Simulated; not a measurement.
Scan of the k-point mesh.
System: AlNi3 (Fm-3m, 4 atoms in the cell).
Method: DFT PBEsol, scalar-relativistic, plane waves, PAW; cutoff 420 eV, Gaussian smearing of 0.1 eV, no spin polarisation.
ΔE is the free energy less its value at the densest setting, 22×22×22.
Dashed lines or grey bands mark the tolerance: 1 meV/atom and 0.1 GPa.
On logarithmic panels, open markers lie below the reference value and filled ones above.
Values: 1×1×1, 2×2×2, 4×4×4, 6×6×6, 8×8×8, 10×10×10, 12×12×12, 14×14×14, 16×16×16, 18×18×18 and 22×22×22.

> How do the results converge (to 1 meV/atom and 0.1 GPa)?

The free energy is within 1 meV/atom of the densest setting's value from 10×10×10 on. It is off by +1700 meV/atom at 1×1×1, −6.2 meV/atom at 4×4×4 and −1.5 meV/atom at 8×8×8. The pressure is within 0.1 GPa of the densest setting's value from 2×2×2 on. It is off by 4 GPa at 1×1×1. The energy doesn't approach its limit from one side: k-point sampling isn't variational. The system is metallic at this level.

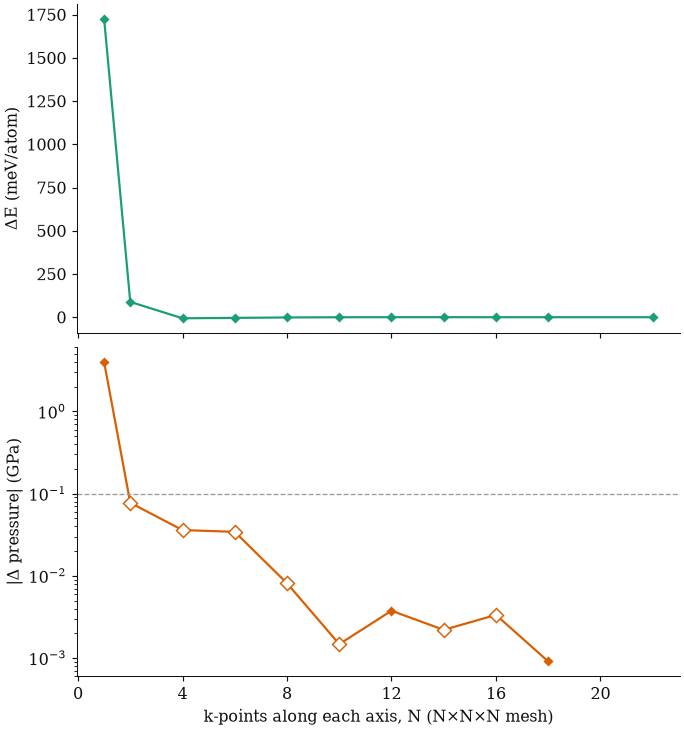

Run times: 11 timed runs behind this (PBEsol single point; inputs of 4 atoms) took 1.3 to 41 s of wall time each (median 8 s), on one thread of Intel Xeon at 2.5 GHz (Skylake/Cascade Lake) or Intel Xeon at 2.7 GHz. The hosts were shared with other jobs. The program was a development build.
